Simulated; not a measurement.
Consider Cs.

Space group P6_3/mmc. This isn't the usual form at ambient conditions. The cell comes from a database of computed structures, not from a measurement.

```cif
data_structure
_symmetry_space_group_name_H-M 'P 1'
_symmetry_Int_Tables_number 1
_cell_length_a 5.5663
_cell_length_b 5.5663
_cell_length_c 9.2585
_cell_angle_alpha 90.000
_cell_angle_beta 90.000
_cell_angle_gamma 120.000
_cell_volume 248.43
loop_
_atom_site_label
_atom_site_type_symbol
_atom_site_fract_x
_atom_site_fract_y
_atom_site_fract_z
_atom_site_occupancy
Cs1 Cs 0.33333 0.66667 0.25000 1
Cs2 Cs 0.66667 0.33333 0.75000 1
```

All numbers below come from an electronic-structure code, DFT PBE, scalar-relativistic, plane waves, PAW.

Question: What makes up the frontier states of this crystal?

Answer: The calculation finds no gap at the Fermi level. The states at the Fermi level: Cs 6s (over 95 %) by Löwdin projection on a minimal orbital set.

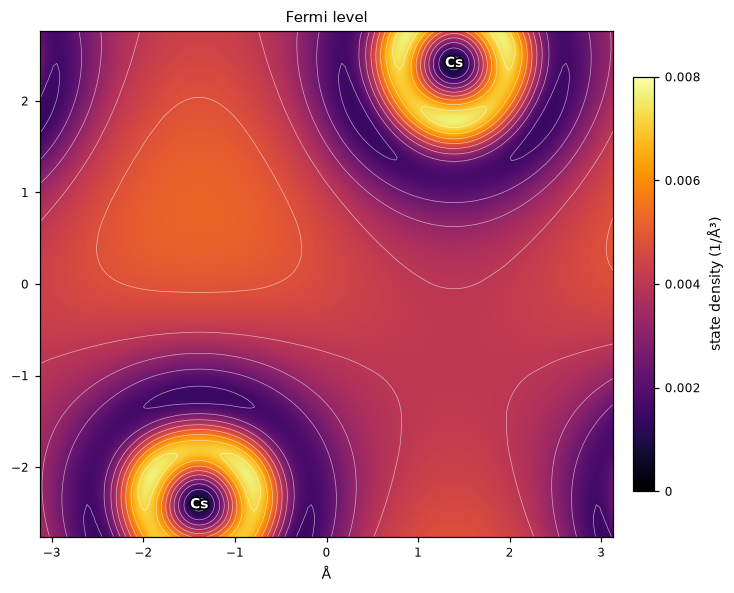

Computed densities of these states (window −0.25 to +0.25 eV about the Fermi level) on the (001) plane of the conventional cell.

In a PAW calculation such maps are meaningful between the atoms, not at the nuclei.

Run time: 5.7 s on 1 thread of Arm Neoverse V2 (shared host), peak memory 0.45 GiB.
